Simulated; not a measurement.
# Run report: Sn31O32, single-point calculation (part 3 of 3)

The same run, continued: Sn31O32 (defect cell, 63 atoms in the cell); DFT PBE, scalar-relativistic, plane waves, PAW, spin-polarised; cutoff 420 eV, 1×1×1 k-mesh, Gaussian smearing of 0.05 eV, collinear spins. The structure derives from a Materials Project entry.

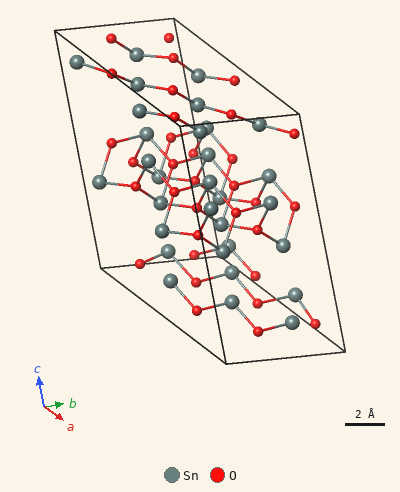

**Figure 1.** The input geometry (ball-and-stick view of the cell of the calculation, seen at an oblique angle).

## The program's output, continued
```
  k-point 0 ↓: bands = ["-14.4236", "-14.4074", "-14.4032", "-14.3955", "-14.3897", "-14.3773", "-14.3725", "-14.3650", "-14.3597", "-14.2815", ... 167 levels left out ..., "-10.3123", "-10.2963", "-10.2242", "-10.2202", "-10.1999", "-10.1072", "-10.0764", "-9.7292", "-9.6370", "-9.6138", "-1.1728", "-0.7048", "-0.6890", "-0.6843", "-0.6486", "-0.5941", "-0.4879", "-0.4544", "-0.4510", "-0.4249", "-0.3459", "-0.3418", "-0.3258", "-0.2847", "-0.1710", "-0.1568", "-0.1397", "-0.0628", "-0.0590",
      "0.1305", "0.2301", "0.6263", "0.6825", "0.7023", "0.7042", "0.7182", "0.9070", "1.0275", "1.0787", "1.2586", "2.0575", "2.0715", "2.0755", "2.0878", "2.2594", "2.2826", "2.3532", "2.3839", "2.3959", "2.4366", "2.6131", "2.6481", "2.6527", "2.6692", "2.7300", "2.7333", "2.7827", "2.7918", "2.7980", "2.8484", "2.8830", "2.8879", "2.9688", "2.9841", "2.9937", "3.0049", "3.0400", "3.3025", "3.3673",
      "3.3826", "3.4506", "3.4941", "3.5761", "3.5922", "3.6037", "3.6116", "3.6802", "3.7482", "3.7977", "3.8639", "3.9537", "3.9609", "4.0026", "4.0293", "4.0655", "4.0679", "4.0733", "4.0862", "4.1184", "4.1278", "4.1766", "4.1903", "4.2194", "4.2228", "4.2694", "4.2747", "4.3165", "4.3239", "4.4066", "4.4376", "4.4739", "4.5263", "4.5414", "4.7779", "4.9126", "4.9842", "5.0558", "5.0647", "5.1008",
      "5.1425", "5.1662", "5.2137", "5.2390", "5.2581", "5.3175", "5.3372", "5.4230", "5.5546", "5.6159", "5.6825", "5.7401", "5.7419", "5.9459", "5.9567", "5.9785", "6.0948", "6.1617", "6.2758", "6.2992", "6.3767", "6.3811", "6.4359", "6.4730", "6.5122", "6.6631", "6.6640", "7.0744", "8.8583", "8.9391", "8.9639", "8.9756", "9.1130", "9.1422", "9.4413", "9.5619", "9.5639", "9.6696", "9.7577", "9.7981",
      "9.8293", "9.8587", "9.8858", "9.9305", "10.0735", "10.1023", "10.1108", "10.2070", "10.2118", "10.2624", "10.3521", "10.4163", "10.4703", "10.4776", "10.4946", "10.6552", "10.7272", "10.7598", "10.7873", "11.1072", "11.1823", "11.2329", "11.3539", "11.4041", "11.4194", "11.5044", "11.5838", "11.6199", "11.6454", "11.7328", "11.8074", "11.8154", "11.9064", "12.1084", "12.2523", "12.2606", "12.3161", "12.3183", "12.3574", "12.3904",
      "12.4604", "12.4790", "12.5545", "12.6169", "12.6439", "12.8023", "12.9133", "12.9283", "12.9634", "13.0383", "13.0782"]
--- Löwdin populations: 63 sites ---
  site symbol       q [e]    m [muB]
     0     Sn     13.1522    -0.0000
     1     Sn     13.1341    -0.0000
     2     Sn     13.1498    -0.0000
     3     Sn     13.1407     0.0000
     4     Sn     13.1498    -0.0000
     5     Sn     13.1340    -0.0000
     6     Sn     13.1150     0.0000
     7     Sn     13.1458     0.0000
     8     Sn     13.1577    -0.0000
     9     Sn     13.1295     0.0000
    10     Sn     13.1535    -0.0000
    11     Sn     13.1071    -0.0000
    12     Sn     13.1365    -0.0000
    13     Sn     13.1150     0.0000
    14     Sn     13.1408     0.0000
    15     Sn     13.1318    -0.0000
    16     Sn     13.1468    -0.0000
    17     Sn     13.1420    -0.0000
    18     Sn     13.1337     0.0000
    19     Sn     13.1198     0.0000
    20     Sn     13.1488     0.0000
    21     Sn     13.1472     0.0000
    22     Sn     13.1377     0.0000
    23     Sn     13.1198     0.0000
    24     Sn     13.1488     0.0000
    25     Sn     13.1472     0.0000
    26     Sn     13.1377     0.0000
    27     Sn     13.1420    -0.0000
    28     Sn     13.1336     0.0000
    29     Sn     13.1317    -0.0000
    30     Sn     13.1468    -0.0000
    31      O      6.7616    -0.0000
    32      O      6.7567    -0.0000
    33      O      6.7652     0.0000
    34      O      6.7558     0.0000
    35      O      6.7607    -0.0000
    36      O      6.7558     0.0000
    37      O      6.7652     0.0000
    38      O      6.7653    -0.0000
    39      O      6.7602     0.0000
    40      O      6.7630    -0.0000
    41      O      6.7632    -0.0000
    42      O      6.7641    -0.0000
    43      O      6.7621     0.0000
    44      O      6.7687     0.0000
    45      O      6.7652    -0.0000
    46      O      6.7607    -0.0000
    47      O      6.7783    -0.0000
    48      O      6.7650     0.0000
    49      O      6.7645    -0.0000
    50      O      6.7629     0.0000
    51      O      6.7635    -0.0000
    52      O      6.7654    -0.0000
    53      O      6.7585     0.0000
    54      O      6.7645     0.0000
    55      O      6.7635    -0.0000
    56      O      6.7654    -0.0000
    57      O      6.7585     0.0000
    58      O      6.7645     0.0000
    59      O      6.7645    -0.0000
    60      O      6.7628     0.0000
    61      O      6.7783    -0.0000
    62      O      6.7650     0.0000
  spilling = 0.003649 (of n_electrons = 626.000000)
--- Bader charges: 63 sites ---
  site symbol  charge [e]  shift [e]    m [muB]
     0     Sn      1.2650     0.0040     0.0000
     1     Sn      1.3015     0.0042     0.0000
     2     Sn      1.2699     0.0042     0.0000
     3     Sn      1.2791     0.0040     0.0000
     4     Sn      1.2699     0.0042     0.0000
     5     Sn      1.3015     0.0042     0.0000
     6     Sn      1.3029     0.0052     0.0000
     7     Sn      1.2732     0.0045     0.0000
     8     Sn      1.2630     0.0040     0.0000
     9     Sn      1.2939     0.0051     0.0000
    10     Sn      1.2713     0.0046     0.0000
    11     Sn      1.3310     0.0037     0.0000
    12     Sn      1.2814     0.0043     0.0000
    13     Sn      1.3029     0.0052     0.0000
    14     Sn      1.2791     0.0040     0.0000
    15     Sn      1.2842     0.0041     0.0000
    16     Sn      1.2734     0.0041     0.0000
    17     Sn      1.2759     0.0043     0.0000
    18     Sn      1.2733     0.0050     0.0000
    19     Sn      1.2941     0.0057     0.0000
    20     Sn      1.2657     0.0049     0.0000
    21     Sn      1.2668     0.0041     0.0000
    22     Sn      1.2788     0.0043     0.0000
    23     Sn      1.2942     0.0057     0.0000
    24     Sn      1.2657     0.0049     0.0000
    25     Sn      1.2667     0.0041     0.0000
    26     Sn      1.2787     0.0043     0.0000
    27     Sn      1.2759     0.0043     0.0000
    28     Sn      1.2733     0.0050     0.0000
    29     Sn      1.2842     0.0041     0.0000
    30     Sn      1.2733     0.0041     0.0000
    31      O     -1.2439     0.0040     0.0000
    32      O     -1.2350     0.0046     0.0000
    33      O     -1.2489     0.0042     0.0000
    34      O     -1.2367     0.0038     0.0000
    35      O     -1.2381     0.0043     0.0000
    36      O     -1.2367     0.0038     0.0000
    37      O     -1.2489     0.0042     0.0000
    38      O     -1.2497     0.0043     0.0000
    39      O     -1.2409     0.0046     0.0000
    40      O     -1.2480     0.0042     0.0000
    41      O     -1.2491     0.0041     0.0000
    42      O     -1.2477     0.0043     0.0000
    43      O     -1.2463     0.0042     0.0000
    44      O     -1.1770     0.0054     0.0000
    45      O     -1.2497     0.0043     0.0000
    46      O     -1.2381     0.0043     0.0000
    47      O     -1.2200     0.0056     0.0000
    48      O     -1.2507     0.0041     0.0000
    49      O     -1.2438     0.0042     0.0000
    50      O     -1.2453     0.0042     0.0000
    51      O     -1.2491     0.0043     0.0000
    52      O     -1.2488     0.0042     0.0000
    53      O     -1.2307     0.0045     0.0000
    54      O     -1.2491     0.0038     0.0000
    55      O     -1.2491     0.0043     0.0000
    56      O     -1.2488     0.0042     0.0000
    57      O     -1.2307     0.0045     0.0000
    58      O     -1.2491     0.0038     0.0000
    59      O     -1.2438     0.0042     0.0000
    60      O     -1.2453     0.0042     0.0000
    61      O     -1.2200     0.0056     0.0000
    62      O     -1.2507     0.0041     0.0000
  estimated error of the sums over rays = 3.5e-4 e
```

## Key numbers

| quantity | value |
| --- | --- |
| outcome | converged |
| electrons treated | 626 |
| free energy | −204903.3999 eV |
| Fermi energy | 6.871 eV |
| gap on the k-point mesh | 0.41 eV |
| net moment of the cell | 0.00 μB |
| integrated absolute moment | 0.00 μB |
| largest force (length of the vector) | 0.026 eV/Å |
| hardware | 8 threads of Arm Neoverse N1, 24 GiB of memory available, shared host |
| wall time | 2.8 min (CPU time 21 min) |
| peak memory | 2.8 GiB |

## Remarks

The program warns: some starting moments were not kept. The k-point mesh is coarse for a cell of this size, so the results may not be converged.
